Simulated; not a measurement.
FeSe₂ (space group Pnnm, No. 58): coordinates from a relaxation with DFT, PBE, plane waves, PAW.

```xyz
6
Lattice="4.8026 0.0000 0.0000 0.0000 5.7772 0.0000 0.0000 0.0000 3.6001" Properties=species:S:1:pos:R:3 pbc="T T T"
Fe    0.0000    0.0000    0.0000
Fe    2.4013    2.8886    1.8001
Se    1.0481    2.1227    0.0000
Se    3.7545    3.6545    0.0000
Se    3.4494    0.7659    1.8001
Se    1.3532    5.0113    1.8001
```

Bonds are taken as Fe–Se below 2.7 Å and Se–Se below 2.9 Å; no other contact counts. Simplification: prune 0- and 1-connected atoms, fold 2-connected ones into links.

What net does this leave?

The result is a binodal (4,6)-connected, three-periodic net: Se is a 4-connected node; Fe is a 6-connected node, in the ratio 2:1. It is a single net, without interpenetration.

| node | links | point symbol | coordination sequence |
| --- | --- | --- | --- |
| Se | 4 | 4·5⁵ | 4 17 34 64 93 153 |
| Fe | 6 | 4²·5⁸·6²·8³ | 6 16 40 60 106 134 |

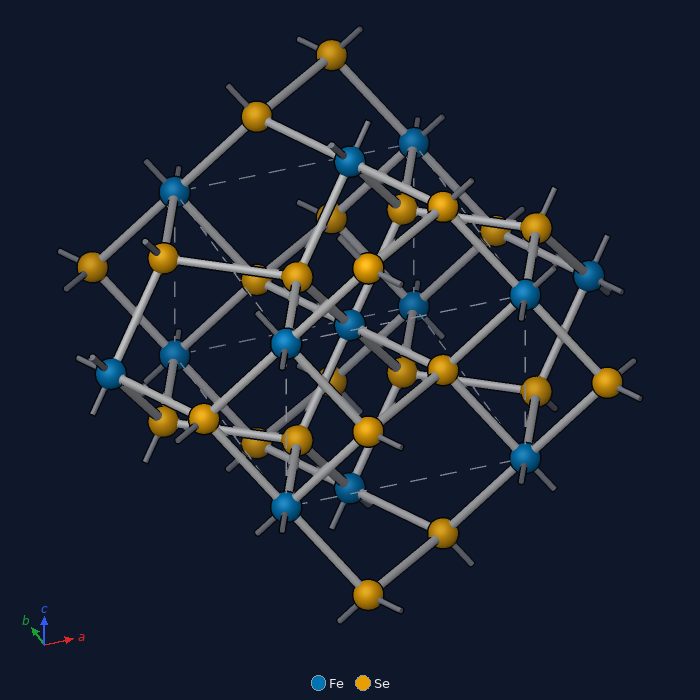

Nodes are coloured by topological kind. Short stubs are edges that leave the cut-out.

Timing: the PBE relaxation behind this (6 atoms in its input) took 25 s on 2 threads of AMD EPYC 7R13 (Zen 3), with a peak memory of 0.69 GiB. Launch command: `dft run input.yaml --threads 2 --pin off --max-ram 18432MiB --backend cpu --events-out ev --progress --plain --runs-dir out`. The host was shared, so the time is rough. The program was a development build.
